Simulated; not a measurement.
## Geometry relaxation of PdSi$_{31}$ (part 3 of 3)

PdSi$_{31}$ (defect cell, 32 atoms in the cell); DFT LDA, scalar-relativistic, plane waves, PAW, no spin polarisation; cutoff 420 eV, 3×3×3 k-mesh, Gaussian smearing of 0.02 eV. The structure derives from a Materials Project entry. It belongs to a series of runs on one base structure; here: Pd on a Si site (a), charge +0, atoms relaxed at the host's cell.

### Trajectory as extended XYZ (Å, eV, eV/Å), 7 of the 9 frames kept, from step=1 to step=9
```
32
Lattice="-5.4019 -5.4019 5.4019 5.4019 -5.4019 -5.4019 5.4019 5.4019 5.4019" Properties=species:S:1:pos:R:3:forces:R:3 step=1 energy=-25711.37302
Pd    6.8182   -1.4234    1.4310   -0.0427   0.0803  -0.6086
Si    4.0515   -4.0515   -4.0515   -0.4653  -0.3164  -0.2199
Si    4.0515   -1.3505    4.0515    0.0372  -0.1319   0.0382
Si    1.3505   -4.0515   -1.3505    0.0447  -0.0719  -0.0699
Si    4.0515   -1.3505   -1.3505   -0.0441   0.0893  -0.0588
Si    1.3505   -6.7524    1.3505    0.0104  -0.0168   0.0605
Si    4.0515   -4.0515    1.3505    0.2003   0.1372  -0.0081
Si    4.0515    4.0515    4.0515   -0.3119   0.0809   0.1179
Si    1.3505   -1.3505    6.7524    0.0096  -0.0611   0.0119
Si   -1.3505   -4.0515    1.3505    0.4965  -0.4159  -0.5122
Si    1.3505   -1.3505    1.3505    0.0182  -0.0118   0.0082
Si    4.0515    1.3505    1.3505    0.2418  -0.2815   0.1510
Si    1.3505   -4.0515    4.0515   -0.8426   0.7477  -0.7645
Si   -4.0515   -4.0515    4.0515    0.3302   0.2766  -0.2952
Si   -1.3505   -1.3505    4.0515    0.4619   0.4022   0.3679
Si    1.3505    1.3505    4.0515    0.1850  -0.0360  -0.1193
Si    5.4023   -2.7082   -0.0484    0.1844   0.4208   0.6272
Si    8.0009    0.0452   -0.0921    1.0453  -1.1569   1.4794
Si    2.7010   -2.7010    2.7010    0.0489   0.0596  -0.0747
Si    5.4303   -0.0409    2.7155   -0.0416   0.2809  -0.4605
Si    2.7010   -2.7010   -2.7010   -0.0104  -0.0206  -0.0511
Si    0.0000   -8.1029    0.0000    0.0472   0.0367  -0.0906
Si    2.7010   -5.4019    0.0000   -0.0865  -0.0439  -0.0768
Si    2.7010    2.7010    2.7010    0.0213   0.0092   0.0049
Si    0.0000   -2.7010    5.4019    0.0643   0.0144   0.1285
Si    2.7010    0.0000    5.4019   -0.1014   0.0751   0.0773
Si    0.0000   -2.7010    0.0000   -0.0634   0.0653   0.0750
Si    2.7010    0.0000    0.0000    0.0392  -0.0552   0.0875
Si    0.0000   -5.4019    2.7010    0.0553  -0.0941  -0.0226
Si    0.0000    0.0000    8.1029    0.0710   0.1012  -0.0634
Si   -2.5287   -2.7368    2.7293   -1.5296  -0.0896   0.3420
Si    0.0000    0.0000    2.7010   -0.0730  -0.0733  -0.0814
32
Lattice="-5.4019 -5.4019 5.4019 5.4019 -5.4019 -5.4019 5.4019 5.4019 5.4019" Properties=species:S:1:pos:R:3:forces:R:3 step=2 energy=-25711.65477
Pd    6.7968   -1.4107    1.4028    0.0026   0.0102  -0.2314
Si    4.0287   -4.0717   -4.0563   -0.1139  -0.1024  -0.0554
Si    4.0629   -1.3428    4.0465   -0.0150  -0.0634   0.0068
Si    1.3470   -4.0545   -1.3586    0.0265  -0.0225  -0.0015
Si    4.0515   -1.3421   -1.3580   -0.0204   0.0013  -0.0451
Si    1.3574   -6.7620    1.3443   -0.0020   0.0021   0.0257
Si    4.0735   -4.0346    1.3439    0.0278   0.0585   0.0073
Si    4.0407    4.0502    4.0521   -0.0710   0.0373   0.0452
Si    1.3574   -1.3475    6.7586   -0.0010  -0.0300  -0.0060
Si   -1.3533   -4.0483    1.3522    0.1974  -0.1597  -0.1984
Si    1.3505   -1.3561    1.3544    0.0135  -0.0071   0.0013
Si    4.0648    1.3370    1.3447    0.0789  -0.0642   0.0379
Si    1.3526   -4.0583    4.0513   -0.2744   0.2697  -0.2808
Si   -4.0489   -4.0525    4.0552    0.1012   0.0763  -0.0635
Si   -1.3422   -1.3514    4.0634    0.1807   0.1312   0.1446
Si    1.3496    1.3630    4.0458    0.0577  -0.0490  -0.0507
Si    5.4155   -2.6703   -0.0298    0.0636   0.1363   0.1780
Si    8.0350   -0.0054   -0.0290    0.3088  -0.3752   0.4268
Si    2.7116   -2.6992    2.6996    0.0234   0.0011   0.0116
Si    5.4298   -0.0240    2.6825   -0.0267   0.0984  -0.0548
Si    2.7021   -2.7047   -2.7033   -0.0099  -0.0067   0.0104
Si   -0.0068   -8.1110   -0.0003    0.0183   0.0249  -0.0601
Si    2.7029   -5.3951   -0.0004   -0.0037  -0.0214  -0.0644
Si    2.7119    2.6937    2.6905   -0.0181   0.0082   0.0437
Si    0.0152   -2.7029    5.4139    0.0039  -0.0130  -0.0225
Si    2.6954    0.0087    5.4004   -0.0032   0.0375   0.0079
Si   -0.0053   -2.6982    0.0007   -0.0298   0.0100   0.0035
Si    2.7023   -0.0078    0.0067    0.0103  -0.0137  -0.0045
Si    0.0089   -5.4087    2.6899    0.0049   0.0053   0.0479
Si    0.0029    0.0059    8.1033    0.0170   0.0298  -0.0122
Si   -2.6165   -2.7302    2.7422   -0.5213   0.0035   0.1518
Si   -0.0057   -0.0035    2.6971   -0.0252  -0.0135   0.0013
32
Lattice="-5.4019 -5.4019 5.4019 5.4019 -5.4019 -5.4019 5.4019 5.4019 5.4019" Properties=species:S:1:pos:R:3:forces:R:3 step=4 energy=-25711.70626
Pd    6.7521   -1.3733    1.3883   -0.0277   0.0548  -0.0717
Si    3.9522   -4.1560   -4.0877    0.0460   0.1284   0.2570
Si    4.0292   -1.3650    4.1225    0.0427   0.0250  -0.0795
Si    1.3718   -4.0364   -1.2687   -0.0361   0.0375  -0.1226
Si    4.0525   -1.3635   -1.4238   -0.0322  -0.0524  -0.0253
Si    1.3472   -6.7412    1.3276    0.0545  -0.0771   0.2235
Si    4.1543   -3.9422    1.3185   -0.0413  -0.0515   0.2209
Si    4.0703    4.0575    3.9767   -0.0566  -0.0846  -0.0503
Si    1.3459   -1.3350    6.7304    0.0558  -0.1541   0.1033
Si   -1.4366   -3.9521    1.3580   -0.0654   0.0536   0.1630
Si    1.3402   -1.3459    1.3315    0.1329  -0.0657   0.0966
Si    4.1673    1.2431    1.3729   -0.1406   0.1183   0.0185
Si    1.3610   -4.0519    3.9892    0.1208  -0.0672   0.0401
Si   -4.0643   -4.0865    4.1357    0.1069   0.0249  -0.0784
Si   -1.3134   -1.3316    4.1252   -0.1206  -0.2281  -0.1444
Si    1.3591    1.3203    3.9803    0.0150   0.1291  -0.0172
Si    5.5038   -2.6314   -0.1136    0.0276   0.0945  -0.1675
Si    8.0305   -0.1125   -0.0898   -0.1945   0.0464  -0.2331
Si    2.7285   -2.6686    2.6759   -0.0222  -0.0130   0.0175
Si    5.4870   -0.0779    2.8522    0.0483  -0.0725  -0.0236
Si    2.6604   -2.7353   -2.7342    0.0726   0.0229   0.0590
Si   -0.0387   -8.1448    0.0501   -0.0657  -0.0361  -0.0580
Si    2.7606   -5.3635    0.0524   -0.0322   0.0707  -0.0348
Si    2.7332    2.6658    2.6495    0.0872  -0.0380  -0.0865
Si    0.0398   -2.7468    5.4050    0.0084   0.0558   0.0641
Si    2.6836    0.0403    5.4146   -0.0401  -0.0586  -0.0495
Si   -0.0357   -2.6687    0.0011    0.0370   0.0142  -0.0247
Si    2.7557   -0.0430    0.0099   -0.0223   0.0029   0.0266
Si   -0.0370   -5.3574    2.6530    0.0164  -0.0462  -0.0588
Si    0.0334    0.0389    8.0736   -0.0589   0.0294   0.0686
Si   -2.7768   -2.6418    2.8563    0.1208   0.1065  -0.0427
Si   -0.0294   -0.0285    2.6739   -0.0362   0.0302   0.0099
32
Lattice="-5.4019 -5.4019 5.4019 5.4019 -5.4019 -5.4019 5.4019 5.4019 5.4019" Properties=species:S:1:pos:R:3:forces:R:3 step=5 energy=-25711.73102
Pd    6.7498   -1.3604    1.3475   -0.0107   0.0130   0.0024
Si    3.9802   -4.1305   -4.0636    0.0187   0.0269   0.0667
Si    4.0468   -1.3558    4.1038    0.0054   0.0069  -0.0172
Si    1.3586   -4.0454   -1.2936   -0.0044   0.0163  -0.0237
Si    4.0480   -1.3481   -1.4078   -0.0088  -0.0494   0.0109
Si    1.3546   -6.7554    1.3438    0.0091  -0.0058   0.0435
Si    4.1333   -3.9775    1.3377   -0.0193  -0.0168   0.0682
Si    4.0658    4.0435    3.9984   -0.0122   0.0230   0.0062
Si    1.3543   -1.3482    6.7544    0.0069  -0.0476  -0.0055
Si   -1.4246   -3.9754    1.3584    0.0083   0.0058   0.0018
Si    1.3516   -1.3543    1.3520    0.0428  -0.0083  -0.0004
Si    4.1391    1.2692    1.3597   -0.0408   0.0263  -0.0188
Si    1.3520   -4.0475    4.0005    0.0630  -0.0159   0.0156
Si   -4.0465   -4.0641    4.1048    0.0111  -0.0130  -0.0101
Si   -1.3338   -1.3486    4.1049   -0.0073  -0.0476  -0.0300
Si    1.3604    1.3325    3.9972   -0.0227   0.0230   0.0047
Si    5.4634   -2.6513   -0.1009    0.0790   0.0886  -0.0917
Si    8.0511   -0.0670   -0.0869   -0.1030  -0.0625  -0.1125
Si    2.7334   -2.6794    2.6917   -0.0195   0.0042  -0.0078
Si    5.4726   -0.0641    2.7978    0.0535  -0.0584   0.0558
Si    2.6775   -2.7317   -2.7116    0.0098   0.0173   0.0010
Si   -0.0267   -8.1391    0.0365   -0.0094   0.0024  -0.0145
Si    2.7409   -5.3739    0.0390   -0.0169   0.0095  -0.0127
Si    2.7356    2.6651    2.6593    0.0245  -0.0053   0.0046
Si    0.0346   -2.7289    5.4106   -0.0158   0.0031   0.0185
Si    2.6814    0.0232    5.4132   -0.0043  -0.0044  -0.0126
Si   -0.0223   -2.6779    0.0111    0.0018  -0.0027  -0.0205
Si    2.7345   -0.0325    0.0119    0.0015   0.0168  -0.0038
Si   -0.0259   -5.3699    2.6560   -0.0045  -0.0163   0.0296
Si    0.0296    0.0257    8.0946   -0.0041   0.0074   0.0037
Si   -2.7593   -2.6384    2.7952   -0.0244   0.0561   0.0584
Si   -0.0220   -0.0288    2.6907   -0.0073   0.0078  -0.0100
32
Lattice="-5.4019 -5.4019 5.4019 5.4019 -5.4019 -5.4019 5.4019 5.4019 5.4019" Properties=species:S:1:pos:R:3:forces:R:3 step=6 energy=-25711.74186
Pd    6.7498   -1.3543    1.3471    0.0016   0.0075  -0.0156
Si    3.9531   -4.1569   -4.0672    0.0244   0.0061  -0.0024
Si    4.0429   -1.3570    4.1214    0.0083   0.0010   0.0028
Si    1.3599   -4.0385   -1.2766    0.0011  -0.0061  -0.0002
Si    4.0408   -1.3479   -1.4240    0.0120  -0.0096   0.0187
Si    1.3563   -6.7576    1.3509   -0.0047   0.0115  -0.0063
Si    4.1616   -3.9509    1.3345   -0.0155  -0.0271   0.0004
Si    4.0725    4.0423    3.9790   -0.0051   0.0157   0.0280
Si    1.3557   -1.3535    6.7557   -0.0050  -0.0112  -0.0218
Si   -1.4504   -3.9507    1.3659    0.0216  -0.0172  -0.0127
Si    1.3550   -1.3553    1.3532    0.0108   0.0050  -0.0140
Si    4.1611    1.2451    1.3648   -0.0126   0.0101  -0.0106
Si    1.3508   -4.0390    3.9796    0.0090  -0.0139   0.0167
Si   -4.0471   -4.0684    4.1214   -0.0121  -0.0117   0.0033
Si   -1.3332   -1.3506    4.1202    0.0118   0.0038   0.0031
Si    1.3620    1.3270    3.9773   -0.0097   0.0023   0.0202
Si    5.4920   -2.6241   -0.1382    0.0089   0.0171   0.0291
Si    8.0234   -0.0889   -0.1308   -0.0159  -0.0122   0.0261
Si    2.7428   -2.6721    2.6888    0.0060   0.0036  -0.0124
Si    5.4943   -0.0852    2.8323   -0.0012  -0.0034  -0.0194
Si    2.6728   -2.7401   -2.7129   -0.0002  -0.0040  -0.0078
Si   -0.0379   -8.1508    0.0516   -0.0078  -0.0040   0.0123
Si    2.7511   -5.3621    0.0539   -0.0006   0.0100   0.0114
Si    2.7507    2.6520    2.6479    0.0090  -0.0072  -0.0142
Si    0.0389   -2.7365    5.4138   -0.0084  -0.0141   0.0083
Si    2.6735    0.0291    5.4167    0.0013   0.0170  -0.0055
Si   -0.0297   -2.6706    0.0154   -0.0147  -0.0042  -0.0101
Si    2.7408   -0.0380    0.0148    0.0134   0.0106  -0.0019
Si   -0.0389   -5.3598    2.6451   -0.0062   0.0011   0.0031
Si    0.0390    0.0322    8.0911   -0.0048   0.0177  -0.0037
Si   -2.7846   -2.6155    2.8263    0.0003  -0.0039  -0.0163
Si   -0.0310   -0.0381    2.6872   -0.0148   0.0098  -0.0087
32
Lattice="-5.4019 -5.4019 5.4019 5.4019 -5.4019 -5.4019 5.4019 5.4019 5.4019" Properties=species:S:1:pos:R:3:forces:R:3 step=8 energy=-25711.72874 accepted=F
Pd    6.7581   -1.3532    1.3623   -0.0004  -0.0049  -0.0248
Si    3.9851   -4.1265   -4.0643   -0.0121   0.0088   0.0084
Si    4.0486   -1.3525    4.0974    0.0006  -0.0109  -0.0236
Si    1.3565   -4.0412   -1.3022    0.0083  -0.0082  -0.0245
Si    4.0508   -1.3573   -1.3961   -0.0024   0.0254  -0.0057
Si    1.3544   -6.7543    1.3477    0.0087  -0.0153   0.0135
Si    4.1289   -3.9859    1.3374    0.0002   0.0228   0.0070
Si    4.0621    4.0514    4.0060   -0.0062  -0.0348  -0.0168
Si    1.3548   -1.3550    6.7497    0.0089   0.0112   0.0234
Si   -1.4119   -3.9891    1.3581   -0.0164   0.0132   0.0036
Si    1.3560   -1.3540    1.3480    0.0000  -0.0053   0.0163
Si    4.1236    1.2814    1.3586    0.0024  -0.0056   0.0023
Si    1.3569   -4.0452    4.0033   -0.0185   0.0093  -0.0126
Si   -4.0482   -4.0701    4.1003    0.0089   0.0309  -0.0198
Si   -1.3348   -1.3544    4.0975   -0.0282   0.0027  -0.0226
Si    1.3534    1.3357    4.0026    0.0338   0.0210  -0.0091
Si    5.4736   -2.6439   -0.0825    0.0126   0.0138  -0.0348
Si    8.0424   -0.0631   -0.0828   -0.0160  -0.0244  -0.0346
Si    2.7348   -2.6800    2.6872   -0.0140   0.0085   0.0257
Si    5.4602   -0.0495    2.7864    0.0437  -0.0560   0.0635
Si    2.6833   -2.7300   -2.7138   -0.0090   0.0099   0.0246
Si   -0.0248   -8.1365    0.0315    0.0140   0.0123  -0.0073
Si    2.7354   -5.3754    0.0310   -0.0055  -0.0155  -0.0093
Si    2.7337    2.6695    2.6667   -0.0241   0.0217   0.0197
Si    0.0285   -2.7313    5.4116    0.0261   0.0137  -0.0285
Si    2.6817    0.0231    5.4112   -0.0182  -0.0224  -0.0177
Si   -0.0230   -2.6791    0.0093    0.0133   0.0261  -0.0055
Si    2.7350   -0.0284    0.0106   -0.0154  -0.0305  -0.0199
Si   -0.0237   -5.3771    2.6682    0.0188  -0.0151   0.0074
Si    0.0279    0.0219    8.0907    0.0114  -0.0260   0.0181
Si   -2.7491   -2.6573    2.7877   -0.0381   0.0466   0.0608
Si   -0.0223   -0.0276    2.6868    0.0129  -0.0231   0.0227
32
Lattice="-5.4019 -5.4019 5.4019 5.4019 -5.4019 -5.4019 5.4019 5.4019 5.4019" Properties=species:S:1:pos:R:3:forces:R:3 step=9 energy=-25711.74294
Pd    6.7558   -1.3558    1.3491    0.0008   0.0009   0.0011
Si    3.9599   -4.1512   -4.0659    0.0019   0.0004   0.0060
Si    4.0437   -1.3568    4.1170   -0.0019   0.0027  -0.0006
Si    1.3588   -4.0411   -1.2834    0.0019   0.0026  -0.0003
Si    4.0427   -1.3504   -1.4175   -0.0017  -0.0024  -0.0043
Si    1.3554   -6.7560    1.3499    0.0010   0.0010   0.0016
Si    4.1543   -3.9579    1.3357   -0.0028  -0.0024   0.0074
Si    4.0695    4.0452    3.9853    0.0009   0.0031   0.0001
Si    1.3555   -1.3539    6.7522    0.0009  -0.0020  -0.0018
Si   -1.4427   -3.9574    1.3644    0.0025  -0.0025  -0.0080
Si    1.3559   -1.3543    1.3498    0.0006  -0.0007   0.0008
Si    4.1538    1.2507    1.3642   -0.0011   0.0014  -0.0058
Si    1.3526   -4.0412    3.9838    0.0000   0.0014  -0.0009
Si   -4.0493   -4.0690    4.1182    0.0000   0.0003  -0.0021
Si   -1.3318   -1.3509    4.1176    0.0026  -0.0022  -0.0004
Si    1.3590    1.3320    3.9831    0.0026  -0.0010  -0.0006
Si    5.4883   -2.6249   -0.1253    0.0046   0.0070  -0.0051
Si    8.0256   -0.0839   -0.1214   -0.0033  -0.0086  -0.0099
Si    2.7403   -2.6729    2.6877    0.0003   0.0022   0.0000
Si    5.4899   -0.0838    2.8223    0.0022  -0.0057   0.0104
Si    2.6744   -2.7383   -2.7136   -0.0019   0.0055   0.0006
Si   -0.0364   -8.1479    0.0492   -0.0001  -0.0012  -0.0023
Si    2.7482   -5.3639    0.0502   -0.0027   0.0009  -0.0069
Si    2.7479    2.6563    2.6505   -0.0017  -0.0023   0.0042
Si    0.0372   -2.7383    5.4136   -0.0007   0.0061   0.0004
Si    2.6749    0.0302    5.4140   -0.0024  -0.0026  -0.0002
Si   -0.0286   -2.6726    0.0123   -0.0018  -0.0006  -0.0006
Si    2.7399   -0.0350    0.0127    0.0024  -0.0015   0.0004
Si   -0.0369   -5.3635    2.6499    0.0014  -0.0009   0.0070
Si    0.0365    0.0302    8.0905    0.0015  -0.0027  -0.0011
Si   -2.7781   -2.6228    2.8229   -0.0025   0.0039   0.0104
Si   -0.0284   -0.0359    2.6872   -0.0036  -0.0001   0.0004
```

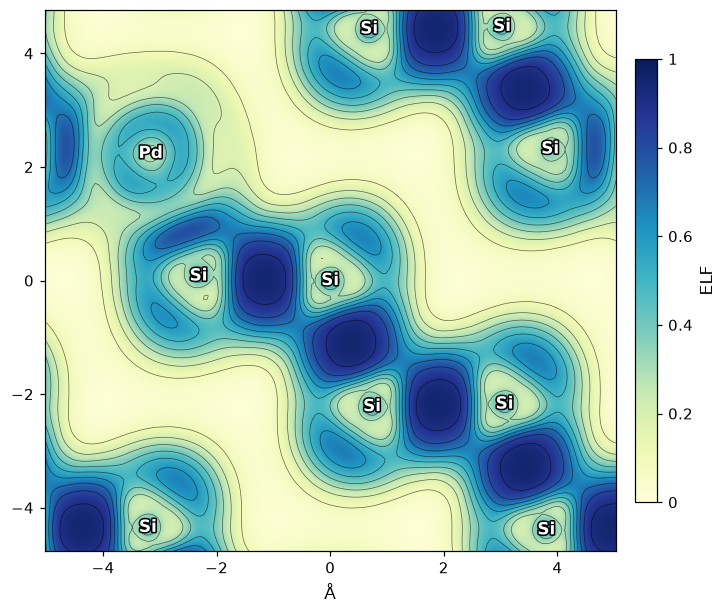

*Electron localisation function on the (001) plane of the calculation cell.*

The section cuts through Pd and Si sites. Si–Pd (2.32 Å): the ELF is about 0.45 at the midpoint. The strong features right at Pd lie inside the PAW spheres (semicore, d or f shells) and say nothing about bonding. The plotted fields are those of the smooth pseudo-waves, so they aren't physical inside the PAW spheres.

### Results in brief

- outcome: converged
- electrons treated: 142
- free energy: −25711.7429 eV
- Fermi energy: 6.576 eV
- gap on the k-point mesh: none (metallic)
- final volume: 630.54 Å³
- largest force (length of the vector) at the end: 0.014 eV/Å
- wall time: 8.6 min (CPU time 25 min)
- peak memory: 1.9 GiB

Hardware used: 4 threads of Intel Xeon at 2.1 GHz (Emerald Rapids). The machine was shared, and the program was a development build.
